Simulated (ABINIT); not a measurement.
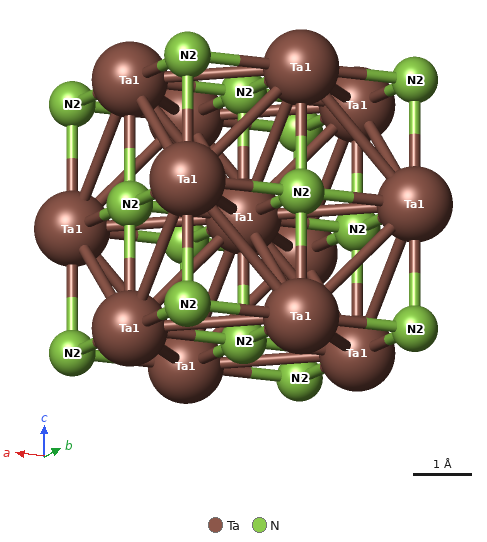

**Figure 1.** The input geometry (ball-and-stick view of the cell 4 times as large as that of the calculation, set on its symmetry axes, seen at an oblique angle; atoms are numbered from 1 in the order of the input). An atom can appear more than once, as a periodic image. Near neighbours in the periodic cell (some may lie outside the picture): Ta has 6 N at 2.21 Å and 12 Ta at 3.13 Å; N has 6 Ta at 2.21 Å.

## Geometry relaxation of TaN (part 1 of 2)

TaN (2 atoms in the cell), computed with Kohn-Sham DFT of a periodic cell, PBE, JTH PAW PBE v2.0, no spin polarisation (ABINIT 10.8.3).

The structure derives from a Materials Project entry.

What the program printed
```
.Version 10.8.3 of ABINIT
 Symmetries : space group Fm -3 m (#225); Bravais cF (face-center cubic)
================================================================================
 Values of the parameters that define the memory need of the present run
     intxc =       0    ionmov =       2      iscf =      17    lmnmax =      18
     lnmax =       6     mgfft =      30  mpssoang =       3    mqgrid =    3001
     natom =       2  nloc_mem =       2    nspden =       1   nspinor =       1
    nsppol =       1      nsym =      48    n1xccc =       1    ntypat =       2
    occopt =       3   xclevel =       2
       mpw =        1191          nfft =       27000          nkpt =          47
 PAW method is used; the additional fine FFT grid is defined by:
   mgfftf=        40    nfftf =     64000
================================================================================
================================================================================

--------------------------------------------------------------------------------
------------- Echo of variables that govern the present computation ------------
--------------------------------------------------------------------------------
 -outvars: echo values of preprocessed input variables --------
            acell      5.9097083415E+00  5.9097083415E+00  5.9097083415E+00 Bohr
              amu      1.80947900E+02  1.40067400E+01
          chkprim           0
      chksymtnons           0
          dilatmx      1.08000000E+00
             ecut      2.60000000E+01 Hartree
           ecutsm      5.00000000E-01 Hartree
           enunit           1
           ionmov           2
              ixc          11
         kptrlatt       10    0    0      0   10    0      0    0   10
          kptrlen      5.90970834E+01
            natom           2
            nband          13
            ngfft          30      30      30
          ngfftdg          40      40      40
             nkpt          47
            nstep         100
             nsym          48
            ntime          60
           ntypat           2
           occopt           3
          optcell           2
        pawecutdg      4.80000000E+01 Hartree
         pawxcdev           0
           prtden           0
        prtebands           0
           prteig           0
            prtwf           0
            rprim      0.0000000000E+00  7.0710678120E-01  7.0710678120E-01
                       7.0710678120E-01  0.0000000000E+00  7.0710678120E-01
                       7.0710678120E-01  7.0710678120E-01  0.0000000000E+00
          spgroup         225
        strtarget     -1.69946500E-04 -1.69946500E-04 -1.69946500E-04
                       0.00000000E+00  0.00000000E+00  0.00000000E+00
           tolmxf      5.00000000E-04
           tolsym      1.00000000E-06
           tolvrs      1.00000000E-09
           tsmear      1.83747000E-03 Hartree
            typat      1  2
           useylm           1
           xangst      2.2113229986E+00  2.2113229986E+00  2.2113229986E+00
                       0.0000000000E+00  0.0000000000E+00  0.0000000000E+00
            xcart      4.1787948432E+00  4.1787948432E+00  4.1787948432E+00
                       0.0000000000E+00  0.0000000000E+00  0.0000000000E+00
             xred      5.0000000000E-01  5.0000000000E-01  5.0000000000E-01
                       0.0000000000E+00  0.0000000000E+00  0.0000000000E+00
            znucl       73.00000    7.00000

================================================================================

 chkinp: Checking input parameters for consistency.

================================================================================
== DATASET  1 ==================================================================

--- !DatasetInfo
iteration_state: {dtset: 1, }
dimensions: {natom: 2, nkpt: 47, mband: 13, nsppol: 1, nspinor: 1, nspden: 1, mpw: 1191, }
cutoff_energies: {ecut:  26.0, pawecutdg:  48.0, }
electrons: {nelect:   1.80000000E+01, charge:   0.00000000E+00, occopt:   3.00000000E+00, tsmear:   1.83747000E-03, }
meta: {optdriver: 0, ionmov: 2, optcell: 2, iscf: 17, paral_kgb: 0, }
...

 Exchange-correlation functional for the present dataset will be:
  GGA: Perdew-Burke-Ernzerhof functional - ixc=11
  J.P.Perdew, K.Burke, M.Ernzerhof, PRL 77, 3865 (1996)

 Real(R)+Recip(G) space primitive vectors, cartesian coordinates (Bohr,Bohr^-1):
 R(1)=  0.0000000  4.1787948  4.1787948  G(1)= -0.1196517  0.1196517  0.1196517
 R(2)=  4.1787948  0.0000000  4.1787948  G(2)=  0.1196517 -0.1196517  0.1196517
 R(3)=  4.1787948  4.1787948  0.0000000  G(3)=  0.1196517  0.1196517 -0.1196517
 Unit cell volume ucvol=  1.4594296E+02 bohr^3
 Angles (23,13,12)=  6.00000000E+01  6.00000000E+01  6.00000000E+01 degrees

 Coarse grid specifications (used for wave-functions):

 getcut: wavevector=  0.0000  0.0000  0.0000  ngfft=  30  30  30
         ecut(hartree)=     30.326   => boxcut(ratio)=   2.05004

 Fine grid specifications (used for densities):

 getcut: wavevector=  0.0000  0.0000  0.0000  ngfft=  40  40  40
         ecut(hartree)=     55.987   => boxcut(ratio)=   2.00948

--- Pseudopotential description ------------------------------------------------
- pspini: atom type   1  psp file is ./Ta.GGA_PBE-JTH.xml
 Pseudopotential format is: paw10
 basis_size (lnmax)=  6 (lmn_size= 18), orbitals=   0   0   1   1   2   2
 Spheres core radius: rc_sph= 2.41973345
 Shapefunction is SIN type: shapef(r)=[sin(pi*r/rshp)/(pi*r/rshp)]**2
 Radius for shape functions =  2.11065461
 Compensation charge density is not taken into account in XC energy/potential

- pspini: atom type   2  psp file is ./N.GGA_PBE-JTH.xml
 Pseudopotential format is: paw10
 basis_size (lnmax)=  4 (lmn_size=  8), orbitals=   0   0   1   1
 Spheres core radius: rc_sph= 1.20497474
 Shapefunction is SIN type: shapef(r)=[sin(pi*r/rshp)/(pi*r/rshp)]**2
 Radius for shape functions =  1.00243812
 Compensation charge density is not taken into account in XC energy/potential

   1.44004365E+03                                ecore*ucvol(ha*bohr**3)
--------------------------------------------------------------------------------

================================================================================

=== [ionmov= 2] Broyden-Fletcher-Goldfarb-Shanno method (forces)
================================================================================

--- Iteration: ( 1/60) Internal Cycle: (1/1)
--------------------------------------------------------------------------------

---SELF-CONSISTENT-FIELD CONVERGENCE--------------------------------------------

--- !BeginCycle
iteration_state: {dtset: 1, itime: 1, icycle: 1, }
solver: {iscf: 17, nstep: 100, nline: 4, wfoptalg: 10, }
tolerances: {tolvrs: 1.00E-09, }
...

     iter   Etot(hartree)      deltaE(h)  residm     nres2
 ETOT  1  -65.187056362863    -6.519E+01 1.564E+01 1.925E+01
 ETOT  2  -69.310987240059    -4.124E+00 1.925E-01 1.334E+02
 ETOT  3  -69.149118088256     1.619E-01 1.275E-01 5.072E+01
 ETOT  4  -69.063240267448     8.588E-02 2.869E-02 1.759E+00
 ETOT  5  -69.102945680517    -3.971E-02 7.740E-03 2.296E+01
 ETOT  6  -69.062033133182     4.091E-02 9.884E-03 3.226E+00
 ETOT  7  -69.064213866874    -2.181E-03 1.458E-02 5.481E-01
 ETOT  8  -69.063501484550     7.124E-04 2.129E-03 1.200E-01
 ETOT  9  -69.063449513691     5.197E-05 8.465E-03 2.695E-02
 ETOT 10  -69.063417700885     3.181E-05 1.187E-02 2.443E-02
 ETOT 11  -69.063396922060     2.078E-05 8.073E-04 7.354E-03
 ETOT 12  -69.063390496872     6.425E-06 2.819E-03 2.256E-03
 ETOT 13  -69.063390353431     1.434E-07 1.535E-04 1.628E-03
 ETOT 14  -69.063388582921     1.771E-06 3.186E-04 1.266E-05
 ETOT 15  -69.063388635208    -5.229E-08 6.374E-05 1.418E-05
 ETOT 16  -69.063388644062    -8.854E-09 3.375E-05 2.316E-05
 ETOT 17  -69.063388644573    -5.112E-10 5.651E-05 2.275E-05
 ETOT 18  -69.063388629503     1.507E-08 1.795E-05 1.368E-05
 ETOT 19  -69.063388631435    -1.932E-09 4.827E-05 1.407E-05
 ETOT 20  -69.063388623533     7.902E-09 1.530E-05 4.740E-06
 ETOT 21  -69.063388634287    -1.075E-08 4.201E-05 1.356E-05
 ETOT 22  -69.063388619304     1.498E-08 1.293E-05 1.207E-06
 ETOT 23  -69.063388619705    -4.010E-10 3.547E-05 1.269E-06
 ETOT 24  -69.063388618429     1.276E-09 1.089E-05 5.998E-08
 ETOT 25  -69.063388618397     3.193E-11 2.962E-05 2.828E-09
 ETOT 26  -69.063388618395     1.904E-12 9.057E-06 1.497E-11

 At SCF step   26       nres2   =  1.50E-11 < tolvrs=  1.00E-09 =>converged.

 Cartesian components of stress tensor (hartree/bohr^3)
  sigma(1 1)=  4.65105929E-05  sigma(3 2)=  0.00000000E+00
  sigma(2 2)=  4.65105929E-05  sigma(3 1)=  0.00000000E+00
  sigma(3 3)=  4.65105929E-05  sigma(2 1)=  0.00000000E+00

--- !ResultsGS
iteration_state: {dtset: 1, itime: 1, icycle: 1, }
comment   : Summary of ground state results
lattice_vectors:
- [  0.0000000,   4.1787948,   4.1787948, ]
- [  4.1787948,   0.0000000,   4.1787948, ]
- [  4.1787948,   4.1787948,   0.0000000, ]
lattice_lengths: [   5.90971,    5.90971,    5.90971, ]
lattice_angles: [ 60.000,  60.000,  60.000, ] # degrees, (23, 13, 12)
lattice_volume:   1.4594296E+02
convergence: {deltae:  1.904E-12, res2:  1.497E-11, residm:  9.057E-06, diffor: null, }
etotal    :  -6.90633886E+01
entropy   :   0.00000000E+00
fermie    :   2.25852178E-01
cartesian_stress_tensor: # hartree/bohr^3
- [  4.65105929E-05,   0.00000000E+00,   0.00000000E+00, ]
- [  0.00000000E+00,   4.65105929E-05,   0.00000000E+00, ]
- [  0.00000000E+00,   0.00000000E+00,   4.65105929E-05, ]
pressure_GPa:  -1.3684E+00
xred      :
- [  5.0000E-01,   5.0000E-01,   5.0000E-01, Ta]
- [  0.0000E+00,   0.0000E+00,   0.0000E+00,  N]
cartesian_forces: # hartree/bohr
- [ -0.00000000E+00,  -0.00000000E+00,  -0.00000000E+00, ]
- [ -0.00000000E+00,  -0.00000000E+00,  -0.00000000E+00, ]
force_length_stats: {min:   0.00000000E+00, max:   0.00000000E+00, mean:   0.00000000E+00, }
...

 Integrated electronic density in atomic spheres:
 ------------------------------------------------
 Atom  Sphere_radius  Integrated_density
    1        2.41973         10.70341420
    2        1.20497          2.54419636

---OUTPUT-----------------------------------------------------------------------

 Cartesian coordinates (xcart) [bohr]
  4.17879484318885E+00  4.17879484318885E+00  4.17879484318885E+00
  0.00000000000000E+00  0.00000000000000E+00  0.00000000000000E+00
 Reduced coordinates (xred)
  5.00000000000000E-01  5.00000000000000E-01  5.00000000000000E-01
  0.00000000000000E+00  0.00000000000000E+00  0.00000000000000E+00
 Cartesian forces (fcart) [Ha/bohr]; max,rms= 0.00000E+00 0.00000E+00 (free atoms)
 -0.00000000000000E+00 -0.00000000000000E+00 -0.00000000000000E+00
 -0.00000000000000E+00 -0.00000000000000E+00 -0.00000000000000E+00
 Gradient of E wrt nuclear positions in reduced coordinates (gred)
  0.00000000000000E+00  0.00000000000000E+00  0.00000000000000E+00
  0.00000000000000E+00  0.00000000000000E+00  0.00000000000000E+00
 Scale of Primitive Cell (acell) [bohr]
  5.90970834150000E+00  5.90970834150000E+00  5.90970834150000E+00
 Real space primitive translations (rprimd) [bohr]
  0.00000000000000E+00  4.17879484318886E+00  4.17879484318886E+00
  4.17879484318886E+00  0.00000000000000E+00  4.17879484318886E+00
  4.17879484318886E+00  4.17879484318886E+00  0.00000000000000E+00
 Unitary Cell Volume (ucvol) [Bohr^3]=  1.45942958531563E+02
 Angles (23,13,12)= [degrees]
  6.00000000000000E+01  6.00000000000000E+01  6.00000000000000E+01
 Lengths [Bohr]
  5.90970834161243E+00  5.90970834161243E+00  5.90970834161243E+00
 Stress tensor in cartesian coordinates (strten) [Ha/bohr^3]
  4.65105928986603E-05  0.00000000000000E+00  0.00000000000000E+00
  0.00000000000000E+00  4.65105928986465E-05  0.00000000000000E+00
  0.00000000000000E+00  0.00000000000000E+00  4.65105928986465E-05
 Total energy (etotal) [Ha]= -6.90633886183951E+01

--- Iteration: ( 2/60) Internal Cycle: (1/1)
--------------------------------------------------------------------------------

---SELF-CONSISTENT-FIELD CONVERGENCE--------------------------------------------

--- !BeginCycle
iteration_state: {dtset: 1, itime: 2, icycle: 1, }
solver: {iscf: 17, nstep: 100, nline: 4, wfoptalg: 10, }
tolerances: {tolvrs: 1.00E-09, }
...

     iter   Etot(hartree)      deltaE(h)  residm     nres2
 ETOT  1  -69.063543516686    -6.906E+01 1.517E-01 7.224E-01
 ETOT  2  -69.063209241828     3.343E-04 7.786E-04 2.849E-02
 ETOT  3  -69.063209491355    -2.495E-07 5.362E-04 6.901E-03
 ETOT  4  -69.063207849056     1.642E-06 2.505E-04 7.042E-04
 ETOT  5  -69.063207949848    -1.008E-07 3.735E-06 2.143E-05
 ETOT  6  -69.063208083633    -1.338E-07 2.392E-05 1.475E-06
 ETOT  7  -69.063208086354    -2.721E-09 2.522E-06 4.672E-07
 ETOT  8  -69.063208085955     3.985E-10 1.655E-05 1.634E-08
 ETOT  9  -69.063208085958    -2.530E-12 1.777E-06 3.028E-10

 At SCF step    9       nres2   =  3.03E-10 < tolvrs=  1.00E-09 =>converged.

 Cartesian components of stress tensor (hartree/bohr^3)
  sigma(1 1)= -1.79256675E-04  sigma(3 2)=  0.00000000E+00
  sigma(2 2)= -1.79256675E-04  sigma(3 1)=  0.00000000E+00
  sigma(3 3)= -1.79256675E-04  sigma(2 1)=  0.00000000E+00
```

Launch command: `abinit run.abi > log 2>&1`.
